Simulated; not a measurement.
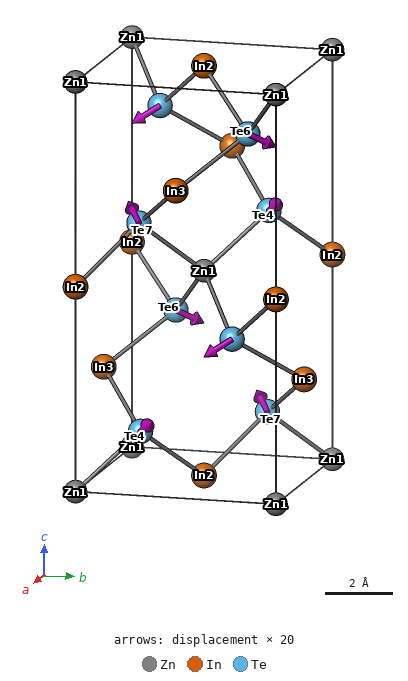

A relaxation of a crystal of ZnIn2Te4 (built on the database structure type). The starting structure is drawn; purple arrows show the displacements (the part carried along by the change of the cell is left out), magnified 20 times.

The picture is a ball-and-stick view of the conventional cell (2 times the calculation's cell), seen slightly off an axis. Lengths and directions refer to the drawn axes.

The calculation used DFT, PBEsol, plane waves, PAW. Set-up: plane-wave cutoff 420 eV; k-point mesh 6 × 6 × 6; occupations fermi dirac; smearing width 0.02 eV; no spin polarisation; cell and atoms relaxed; force threshold 0.005 eV/Å.

**Atoms of which element are displaced furthest, and by how much?**

Tellurium: up to 0.052 Å, against 0.000 Å for indium.

**What happened in the run?**

After 3 accepted moves (4 points after the start) the energy has fallen by 15.2 meV per atom. Largest force component: 0.069 eV/Å at the start, 0.0038 eV/Å at the end. Pressure: −2.08 GPa at the start and −0.02 GPa at the end. The SCF was repeated once at an unchanged geometry on a basis and grid sized afresh for the cell, which shifted the energy by 0.5 meV per atom at most. The largest moves relative to the cell, 0.052 Å, are those of Te atoms. In and Zn stay in place. The drawn cell changes as follows: a = b 6.249 → 6.104 Å (−2.3 %), c 12.612 → 12.312 Å (−2.4 %); the volume changes by −6.8 %. Among the contacts that change: Te–Zn 2.697 → 2.648 Å, In–Te 2.851 → 2.812 Å. The space group stays I-4 (No. 82).

The PBEsol relaxation behind this (7 atoms in its input) took 72 s of wall time on 2 threads of AMD EPYC 7R13 (Zen 3), with a peak memory of 1 GiB. The command was `dft run input.yaml --threads 2 --pin off --max-ram 20275MiB --backend cpu --events-out ev --progress --plain --runs-dir out`. The host was shared with other jobs. The program was a development build.
